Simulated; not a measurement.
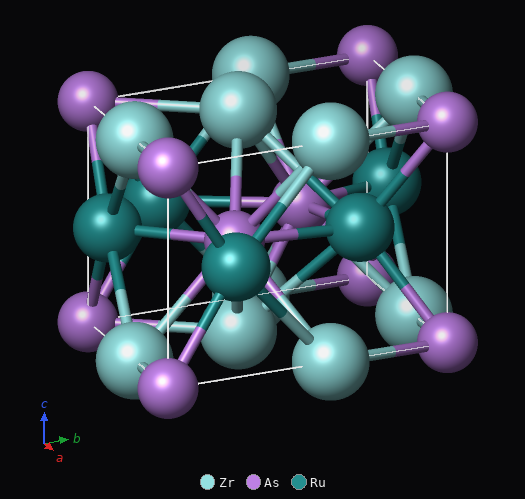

Crystal structure, ball-and-stick style, seen slightly off an axis. The parallelepiped is the conventional unit cell. Cell: a = 6.55 Å, b = 6.55 Å, c = 3.89 Å, α = 90.00°, β = 90.00°, γ = 120.00°.

Its origin is a structure listed in the Materials Project. Earlier steps of the study, as a rule a relaxation of our own, may have changed the cell and positions, so they can lie some per cent off the listed ones. The program was used for an electronic-structure calculation on it.

What is this?

The structure is one of ZrAsRu. It belongs to space group P-62m (No. 189) and has a primitive hexagonal lattice. In the cell are 3 Zr, 3 As, 3 Ru, which makes 3 formula units.

Setup: unnamed code, DFT PBEsol, scalar-relativistic, plane waves, PAW; wavefunction cutoff 420 eV, k-points on a 6×6×10 grid, Gaussian smearing of 0.1 eV, no spin polarisation.

Predict the gap.

No gap: in this calculation bands cross the Fermi level.

State the Bader charges by element.

Zr +1.46 e; As -1.08 to -0.49 e; Ru -0.58 e.

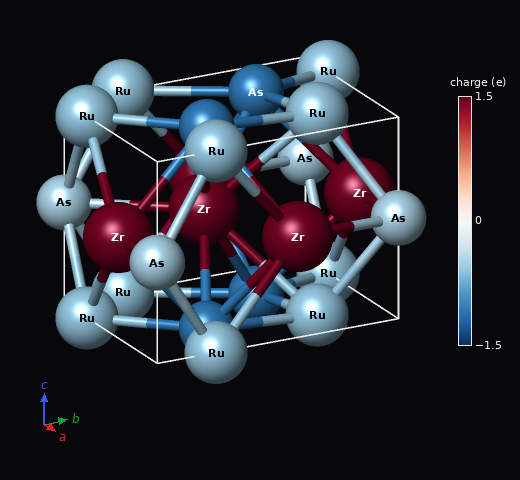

The atoms coloured by those charges. The run's cell of 9 atoms is drawn, so axes and origin can differ from the first picture.

Do the forces and the stress vanish for this geometry?

Yes. All forces vanish to within 0.01 eV/Å. The pressure is 0.0 GPa, close to zero.

A run of the PBEsol single point behind this (9 atoms in its input) took 3.3 min on 2 threads of Arm Neoverse V2, with a peak memory of 1.2 GiB. Command: `dft run input.yaml --threads 2 --pin off --max-ram 5120MiB --backend cpu --events-out ev --progress --plain --runs-dir out`. The host was shared, so the time is rough. The program was a development build.
